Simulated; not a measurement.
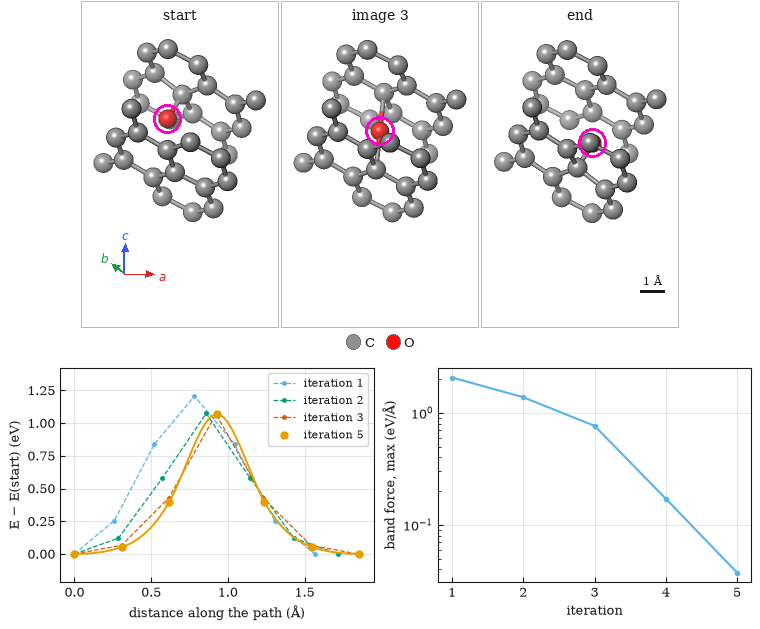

A search for the minimum-energy path of a defect cell of composition C$_{32}$O (33 atoms in the cell) by the nudged elastic band. Images are numbered from 0 (start) to 6 (end). The plot follows the band through its iterations. The picture is a ball-and-stick view of the atoms within 3.7 Å of the middle of the path, seen slightly off an axis. The moving atom is ringed, with any periodic copies. Bonds to atoms that aren't drawn are left out.

Level of theory: DFT PBE+D3(BJ), scalar-relativistic, plane waves, PAW. Settings: plane-wave cutoff 420 eV; k-point mesh 2 × 2 × 2; Gaussian smearing 0.02 eV; 5 movable images; climbing image.

How did the profile develop, and is the result final?

Answer. The run is converged, with reservations. The band converged in 5 iterations. The largest component of the band force went from 2.1 to 0.037 eV/Å. The climbing image converged on the top of the path. Its curvatures weren't checked. The first iteration put the highest image at 1.21 eV. The barrier is about 1.07 eV in both directions, with image 3 at the top; the ends have the same energy.

Limits of the set-up: the periodic images lie only 6.6 Å apart, so the values are limited by the cell's size.

Timing: a run of the PBE+D3(BJ) path search behind this (33 atoms in its input) took 41 s of wall time on 4 threads of AMD EPYC 9R45 (Zen 5), with a peak memory of 1.4 GiB. Command: `dft run input.yaml --threads 4 --pin off --max-ram 8192MiB --backend cpu --events-out ev --progress --plain --runs-dir out`. The host was shared, so the time is rough. The program was a development build.
